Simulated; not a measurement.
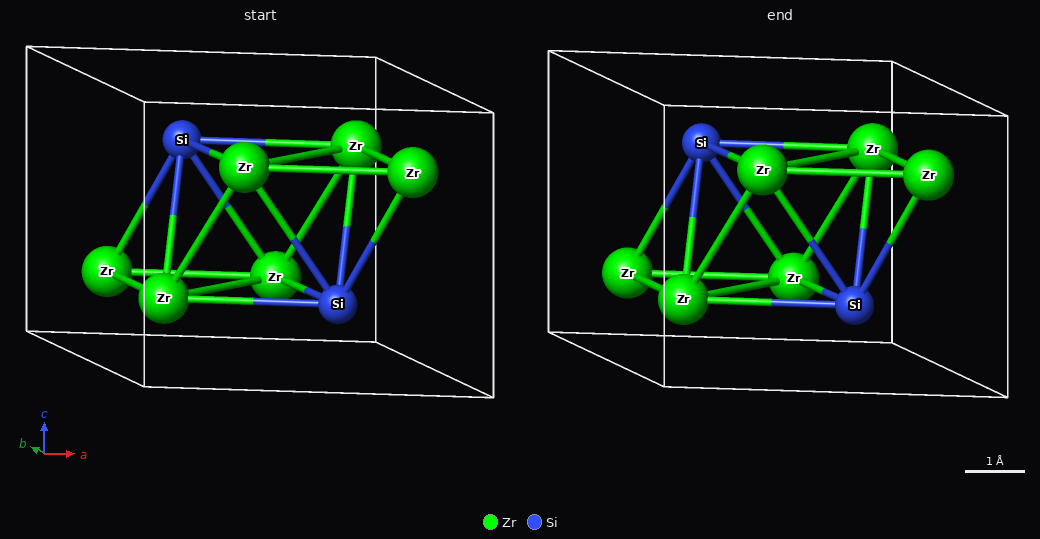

The structure of crystalline Zr₃Si (set up in P6_3/mmc) before (left) and after (right) a relaxation, at one scale.

Style: ball-and-stick. Shown: the cell of the calculation, slightly off an axis.

Computed with an electronic-structure code, DFT PBEsol, scalar-relativistic, plane waves, PAW.

The input:
```yaml
crystal:
  lattice:
    - [6.1173840222, 0.0, 0.0]
    - [-3.0586920111, 5.2978099679, 0.0]
    - [0.0, 0.0, 4.971086]
  atoms:
    - { symbol: Zr, position: [0.345469, 0.1727345, 0.75] }
    - { symbol: Zr, position: [0.8272655, 0.1727345, 0.75] }
    - { symbol: Zr, position: [0.8272655, 0.654531, 0.75] }
    - { symbol: Zr, position: [0.654531, 0.8272655, 0.25] }
    - { symbol: Zr, position: [0.1727345, 0.8272655, 0.25] }
    - { symbol: Zr, position: [0.1727345, 0.345469, 0.25] }
    - { symbol: Si, position: [0.66666667, 0.33333333, 0.25] }
    - { symbol: Si, position: [0.33333333, 0.66666667, 0.75] }
basis:
  ecutwfc: 420
kpoints:
  mp_grid: { grid: [6, 6, 8] }
hamiltonian:
  xc: pbesol
scf:
  occupations: { method: gaussian, width: 0.1 }
output:
  forces: true
  stress: true
  eigenvalues: true
relax:
  adjacent_minimum: "off"
  f_tol: 0.005
  max_steps: 80
  cell: { stress_tol: 0.05 }
```

Command:
```bash
dft run input.yaml --threads 2 --pin off --max-ram 5120MiB --backend cpu --events-out ev --progress --plain --runs-dir out
```

**Describe what moved and what it gained.**

The largest moves relative to the cell, 0.005 Å, are those of Zr1, Zr2, Zr3, Zr4, Zr5 and Zr6. Zr2 goes along [1 −1 0]. Si stays in place. The volume changes by −4.4 %, with a = b 6.117 → 6.017 Å (−1.6 %), c 4.971 → 4.913 Å (−1.2 %). Near-neighbour distances that change, for instance: Zr1–Zr2 3.170 → 3.110 Å, Zr1–Si8 3.059 → 3.009 Å, Zr1–Zr5 3.087 → 3.043 Å, Zr1–Zr2 (another image) 2.947 → 2.907 Å. The space group stays P6_3/mmc (No. 194). The energy falls by 14.1 meV per atom in 3 accepted moves (5 points after the start). The largest force component goes from 0.061 to 0.0038 eV/Å. The pressure goes from −4.87 to 0.01 GPa. The line search rejected the trial step at point 1 of the run, counted from 0. At 1 point the geometry stayed and the basis and grid were re-selected for the new cell (energy shift of 0.1 meV per atom at most each time).

Run time: a run of the PBEsol cell relaxation behind this (8 atoms in its input) took 59 s on 2 threads of Intel Xeon Platinum 8259CL (Skylake/Cascade Lake), with a peak memory of 0.65 GiB. The host was shared with other jobs. The program was a development build.
